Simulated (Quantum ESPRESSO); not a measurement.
## Run report: ZrO$_{2}$, single-point calculation (part 2 of 2)

The same run, continued: ZrO$_{2}$ (P4₂/nmc, 6 atoms in the cell); Kohn-Sham DFT of a periodic cell, PBE, SSSP 1.3 efficiency PBE, no spin polarisation (Quantum ESPRESSO 7.5); cutoff 748.31 eV, 7×7×5 k-mesh, fermi-dirac of 0.05 eV. The structure derives from an entry of the Crystallography Open Database. The volume is scaled by 1.04.

Geometry of the input (Å; fractional positions):
```
3.6434  0.0000  0.0000
0.0000  3.6434  0.0000
0.0000  0.0000  5.2451
Zr 0.5000  0.5000  0.5000
Zr 0.0000  0.0000  0.0000
O  0.5000  0.0000  0.7970
O  0.5000  0.0000  0.2970
O  0.0000  0.5000  0.7030
O  0.0000  0.5000  0.2030
```

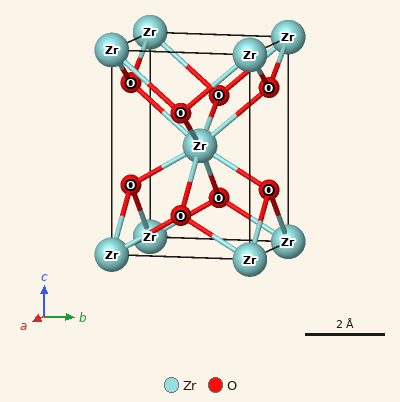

Fig. 1: The structure (ball-and-stick view of the cell of the calculation, seen slightly off an axis).

What the program printed, continued:
```
   -36.8171 -36.7767 -15.2323 -14.8754 -14.7955 -14.7555 -14.7194 -14.6776
    -6.4440  -5.3574  -4.9183  -4.5918   5.9924   6.4361   6.6081   6.9942
     8.1872   8.4091   9.3860   9.4978  10.2295  10.3674  10.6559  10.7448
    15.0202  15.3093  15.6577  15.8940  17.2056  17.9002  18.1371  18.4995
    19.6554

          k = 0.0000 0.1429 0.1389 (  3229 PWs)   bands (ev):

   -36.8132 -36.7806 -15.1976 -14.8598 -14.8263 -14.7844 -14.7069 -14.6889
    -6.3111  -5.3049  -5.0684  -4.6667   6.2652   6.6454   6.6956   7.2051
     7.9464   8.0127   9.5987   9.7343   9.8993  10.1515  10.4194  10.6346
    15.0615  15.4057  15.7353  15.7600  17.5750  18.1982  18.2138  18.5712
    19.5589

          k = 0.0000 0.1429 0.2779 (  3230 PWs)   bands (ev):

   -36.8031 -36.7907 -15.1027 -14.9628 -14.8066 -14.7552 -14.7313 -14.7184
    -5.9571  -5.5056  -5.0887  -4.8627   6.8147   6.9557   7.0988   7.4446
     7.6707   7.9359   8.6360   9.0600   9.9730  10.1071  10.5065  10.6306
    15.1736  15.5029  15.6074  15.8269  17.9925  18.2531  18.7607  18.8621
    19.3647

          k = 0.0000 0.2857 0.0000 (  3230 PWs)   bands (ev):

   -36.8051 -36.7772 -15.1338 -15.0177 -14.9299 -14.7711 -14.7652 -14.6893
    -6.0340  -5.2723  -4.9736  -4.7542   6.3212   6.6148   6.9801   7.6964
     8.0838   8.4576   8.9022   9.1209   9.6572  10.1057  10.6014  10.7910
    15.3181  15.3879  15.5713  15.9486  17.3843  17.5932  18.6357  18.7241
    18.7437

          k = 0.0000 0.2857 0.1389 (  3240 PWs)   bands (ev):

   -36.8024 -36.7798 -15.1650 -14.9966 -14.9422 -14.7633 -14.7417 -14.6971
    -5.9703  -5.3500  -4.9622  -4.7754   6.5220   6.7767   7.0097   7.7451
     7.9768   8.1538   9.1752   9.3855   9.7646   9.9118  10.1823  10.5444
    15.2971  15.4635  15.5729  15.8344  17.2229  17.9922  18.2128  18.7291
    19.4672

          k = 0.0000 0.2857 0.2779 (  3242 PWs)   bands (ev):

   -36.7954 -36.7868 -15.1734 -15.0832 -14.8464 -14.7430 -14.7406 -14.7174
    -5.7942  -5.5555  -4.9162  -4.8304   6.9091   7.0419   7.1429   7.4739
     7.9827   8.4916   9.0327   9.2416   9.5003   9.8120   9.9459  10.3589
    15.2553  15.3595  15.6860  15.7264  17.3009  17.5311  18.8864  18.9395
    19.4240

          k = 0.0000 0.4286 0.0000 (  3208 PWs)   bands (ev):

   -36.7915 -36.7815 -15.1168 -15.1008 -14.9736 -14.8551 -14.7397 -14.7105
    -5.6106  -5.3466  -4.9752  -4.8875   6.6925   6.7267   7.5522   7.8618
     8.2395   8.5163   8.6381   9.0065   9.0311   9.7574  10.6364  10.7548
    15.1292  15.1464  15.9139  15.9938  17.0989  17.5630  18.3484  18.6655
    18.9165

          k = 0.0000 0.4286 0.1389 (  3221 PWs)   bands (ev):

   -36.7905 -36.7825 -15.1880 -15.1454 -14.8972 -14.8077 -14.7369 -14.7132
    -5.6629  -5.4798  -4.8675  -4.8203   6.8276   6.8554   7.4503   7.8313
     7.9867   8.6026   8.9617   9.1084   9.2430   9.5753  10.3802  10.5047
    15.1278  15.2519  15.7134  15.8534  16.9871  17.3620  18.6432  19.0073
    19.0710

          k = 0.0000 0.4286 0.2779 (  3228 PWs)   bands (ev):

   -36.7880 -36.7849 -15.2440 -15.2129 -14.8063 -14.7621 -14.7295 -14.7204
    -5.7131  -5.6501  -4.7553  -4.7291   7.0849   7.0952   7.3556   7.4726
     8.3051   8.7567   8.9272   9.1456   9.5458   9.5577   9.8241  10.1651
    15.1741  15.3428  15.4023  15.6141  16.9680  17.1169  19.1407  19.2137
    19.3601

          k = 0.1429 0.1429 0.0000 (  3219 PWs)   bands (ev):

   -36.8125 -36.7762 -15.1962 -14.9101 -14.8222 -14.8064 -14.7263 -14.7089
    -6.2761  -5.2842  -4.9516  -4.6682   6.0827   6.5390   6.7028   7.4019
     7.8333   8.5756   8.9954   9.3659   9.9770  10.5157  10.7023  10.7806
    15.1927  15.4511  15.6396  15.8845  17.2702  17.8619  18.2448  18.5260
    19.4789

          k = 0.1429 0.1429 0.1389 (  3235 PWs)   bands (ev):

   -36.8091 -36.7796 -15.1706 -14.9038 -14.8584 -14.8065 -14.7257 -14.7107
    -6.1602  -5.2295  -5.0956  -4.7282   6.3373   6.7322   6.7471   7.5572
     7.7528   8.1484   9.2429   9.5052   9.9581  10.1015  10.4148  10.6901
    15.2222  15.5205  15.7238  15.7499  17.6041  17.9248  18.3452  18.5513
    19.3440

          k = 0.1429 0.1429 0.2779 (  3224 PWs)   bands (ev):

   -36.8000 -36.7887 -15.0972 -14.9909 -14.8382 -14.7906 -14.7483 -14.7193
    -5.8496  -5.4462  -5.0815  -4.8891   6.8832   6.9151   7.0218   7.5301
     7.7618   8.2771   8.7328   9.2253   9.6937   9.7005  10.4585  10.6223
    15.2995  15.4445  15.7440  15.8164  17.9519  17.9877  18.4358  18.8323
    19.0573

          k = 0.1429 0.2857 0.0000 (  3233 PWs)   bands (ev):

   -36.8012 -36.7760 -15.1038 -15.0385 -14.9642 -14.8168 -14.7607 -14.7306
    -5.8744  -5.1758  -5.0161  -4.8267   6.4726   6.7579   7.0451   7.2916
     8.2087   8.3470   8.7509   8.9634   9.8907  10.3886  10.6097  10.8031
    15.4096  15.5134  15.6664  15.8748  17.3336  17.5898  18.2947  18.6616
    19.0201

          k = 0.1429 0.2857 0.1389 (  3235 PWs)   bands (ev):

   -36.7988 -36.7784 -15.1360 -15.0090 -14.9782 -14.8015 -14.7477 -14.7420
    -5.8171  -5.2533  -4.9990  -4.8422   6.6632   6.8694   7.0139   7.3895
     8.0859   8.4640   8.6679   9.1862   9.9865  10.0523  10.3425  10.5872
    15.3834  15.5549  15.6762  15.8090  17.2481  17.9728  18.0623  18.5513
    19.1386

          k = 0.1429 0.2857 0.2779 (  3229 PWs)   bands (ev):

   -36.7925 -36.7847 -15.1476 -15.0756 -14.8999 -14.8025 -14.7539 -14.7344
    -5.6587  -5.4436  -4.9539  -4.8848   6.9473   6.9780   7.1286   7.5616
     8.0045   8.8369   8.8622   9.0920   9.3175   9.6323  10.1950  10.4547
    15.3049  15.4974  15.6322  15.8991  17.3158  17.6695  18.2793  18.8668
    19.0693

          k = 0.1429 0.4286 0.0000 (  3242 PWs)   bands (ev):

   -36.7885 -36.7795 -15.1362 -15.1176 -14.9647 -14.8553 -14.7745 -14.7510
    -5.4692  -5.2348  -5.0253  -4.9406   6.8075   6.8471   7.2798   7.6179
     7.6695   8.3071   8.9512   9.3691   9.5165  10.0393  10.5784  10.7229
    15.2923  15.3301  15.8648  15.8909  17.1206  17.5644  18.2985  18.4716
    18.9329

          k = 0.1429 0.4286 0.1389 (  3231 PWs)   bands (ev):

   -36.7876 -36.7803 -15.1789 -15.1472 -14.9178 -14.8267 -14.7683 -14.7558
    -5.5226  -5.3702  -4.9132  -4.8699   6.8846   6.9580   7.3936   7.4328
     7.9012   8.1610   9.1559   9.3652   9.6108   9.8881  10.3288  10.4730
    15.3008  15.3945  15.7357  15.8162  17.0073  17.3893  18.4198  18.7347
    18.8834

          k = 0.1429 0.4286 0.2779 (  3235 PWs)   bands (ev):

   -36.7853 -36.7825 -15.2202 -15.1934 -14.8542 -14.8008 -14.7647 -14.7538
    -5.5737  -5.5217  -4.8073  -4.7830   7.0262   7.1760   7.2685   7.5090
     8.1292   8.2775   9.3110   9.3675   9.4955   9.7609   9.8369  10.1748
    15.3421  15.4052  15.5395  15.7230  16.9649  17.1745  18.5817  18.8694
    19.1815

          k = 0.2857 0.2857 0.0000 (  3236 PWs)   bands (ev):

   -36.7916 -36.7741 -15.1214 -15.0778 -15.0250 -14.8577 -14.7853 -14.7777
    -5.4961  -5.1057  -4.9908  -4.9883   6.6488   6.9317   7.1235   7.1984
     7.3160   8.7989   9.0206   9.1385   9.9002  10.5435  10.6046  10.7480
    15.4859  15.6990  15.7955  15.8291  17.0581  17.7365  17.9677  18.3697
    18.5708

          k = 0.2857 0.2857 0.1389 (  3240 PWs)   bands (ev):

   -36.7899 -36.7758 -15.1016 -15.0770 -15.0504 -14.8550 -14.7929 -14.7695
    -5.4639  -5.1511  -4.9864  -4.9858   6.6838   7.0725   7.0791   7.3913
     7.4816   8.7160   8.8284   9.2514   9.9960  10.1346  10.4970  10.5887
    15.4842  15.5649  15.8516  15.8872  17.2058  17.5853  18.0653  18.3862
    18.4092

          k = 0.2857 0.2857 0.2779 (  3229 PWs)   bands (ev):

   -36.7855 -36.7801 -15.1002 -15.0866 -15.0116 -14.9186 -14.7716 -14.7604
    -5.3756  -5.2574  -4.9826  -4.9815   6.7966   6.9351   7.4102   7.6082
     8.1024   8.5451   8.5710   9.1215   9.5657  10.0723  10.2307  10.3821
    15.4145  15.4313  15.9493  15.9658  17.4108  17.5131  17.8909  18.0777
    18.9459

          k = 0.2857 0.4286 0.0000 (  3256 PWs)   bands (ev):

   -36.7814 -36.7751 -15.2048 -15.1903 -14.9317 -14.8701 -14.8115 -14.8104
    -5.1933  -5.1352  -5.0866  -4.9194   6.3280   6.5134   7.4473   7.4863
     7.7888   8.3574   9.3188   9.7995   9.9348  10.3435  10.4681  10.5577
    15.5559  15.6102  15.7796  15.8263  17.0369  17.5635  17.9055  18.1341
    18.2314

          k = 0.2857 0.4286 0.1389 (  3243 PWs)   bands (ev):

   -36.7808 -36.7757 -15.1896 -15.1786 -14.9605 -14.8883 -14.8052 -14.7994
    -5.2258  -5.1964  -5.0069  -4.9016   6.4506   6.6346   7.5715   7.6298
     7.7005   8.1826   9.2992   9.8421   9.9151  10.0869  10.2780  10.5090
    15.5662  15.5835  15.8023  15.8780  17.0237  17.4162  17.7900  18.0704
    18.5357

          k = 0.2857 0.4286 0.2779 (  3242 PWs)   bands (ev):

   -36.7792 -36.7773 -15.1675 -15.1497 -14.9864 -14.9428 -14.7916 -14.7885
    -5.2616  -5.2471  -4.9267  -4.8892   6.7451   6.8840   7.4148   7.6470
     7.9844   8.1534   9.1068   9.3883   9.9372   9.9682  10.1967  10.2954
    15.5293  15.5933  15.8226  15.9461  17.0132  17.2479  17.7662  18.0000
    18.8940

          k = 0.4286 0.4286 0.0000 (  3250 PWs)   bands (ev):

   -36.7748 -36.7725 -15.2790 -15.2741 -14.8951 -14.8828 -14.8318 -14.8215
    -5.2415  -5.2289  -4.8321  -4.7628   5.8747   5.9435   7.9603   8.0330
     8.0366   8.3235   9.5526   9.9432   9.9824  10.2490  10.3746  10.5488
    15.6662  15.7115  15.8679  15.9127  16.7946  17.1747  17.5939  17.6094
    18.3928

          k = 0.4286 0.4286 0.1389 (  3252 PWs)   bands (ev):

   -36.7745 -36.7727 -15.2439 -15.2408 -14.9456 -14.9182 -14.8236 -14.8211
    -5.2006  -5.1805  -4.8691  -4.8040   6.0551   6.1231   7.8195   7.9228
     8.1356   8.3138   9.4154   9.8249   9.8640   9.9405  10.4964  10.6553
    15.6852  15.7233  15.9331  15.9767  16.8548  17.1685  17.4403  17.5010
    18.5216

          k = 0.4286 0.4286 0.2779 (  3254 PWs)   bands (ev):

   -36.7740 -36.7733 -15.1574 -15.1446 -15.0460 -15.0208 -14.8197 -14.8188
    -5.0948  -5.0586  -4.9681  -4.9150   6.5334   6.6000   7.2791   7.3708
     8.5224   8.7043   9.0259   9.3031   9.7403   9.7704  10.6264  10.6866
    15.7160  15.7344  16.0452  16.0643  17.0091  17.1885  17.2078  17.3009
    18.6912

     the Fermi energy is    13.3346 ev

!    total energy              =    -365.89315861 Ry
     estimated scf accuracy    <          1.3E-10 Ry
     smearing contrib. (-TS)   =      -0.00000000 Ry
     internal energy E=F+TS    =    -365.89315861 Ry

     The total energy is F=E-TS. E is the sum of the following terms:
     one-electron contribution =     -54.08995985 Ry
     hartree contribution      =      56.37905621 Ry
     xc contribution           =     -65.57303425 Ry
     ewald contribution        =    -264.55859744 Ry
     one-center paw contrib.   =     -38.05062327 Ry

     convergence has been achieved in  11 iterations

     negative rho (up, down):  1.305E-01 0.000E+00

     Forces acting on atoms (cartesian axes, Ry/au):

     atom    1 type  1   force =     0.00000000    0.00000000    0.00000000
     atom    2 type  1   force =     0.00000000    0.00000000    0.00000000
     atom    3 type  2   force =     0.00000000    0.00000000    0.00870502
     atom    4 type  2   force =     0.00000000    0.00000000    0.00870502
     atom    5 type  2   force =     0.00000000    0.00000000   -0.00870502
     atom    6 type  2   force =     0.00000000    0.00000000   -0.00870502

     Total force =     0.017410     Total SCF correction =     0.000001

     Computing stress (Cartesian axis) and pressure

     negative rho (up, down):  1.305E-01 0.000E+00
          total   stress  (Ry/bohr**3)                   (kbar)     P=      -42.91
  -0.00033368   0.00000000   0.00000000          -49.09        0.00        0.00
   0.00000000  -0.00033368   0.00000000            0.00      -49.09        0.00
   0.00000000   0.00000000  -0.00020769            0.00        0.00      -30.55

=------------------------------------------------------------------------------=
   JOB DONE.
=------------------------------------------------------------------------------=
```

Key numbers:

```csv
quantity,value
outcome,converged
space group (tolerance 0.01 Å),P4₂/nmc (137)
electrons treated,48
free energy,−4978.2300 eV
Fermi energy,13.335 eV
gap on the k-point mesh,3.90 eV
pressure,−4.29 GPa
largest force (length of the vector),0.224 eV/Å
hardware,"2 threads of Arm Neoverse V1, 24 GiB of memory available, shared host"
wall time,38 s (CPU time 75 s)
peak memory,0.46 GiB
```

Notes on the run: negative rho.
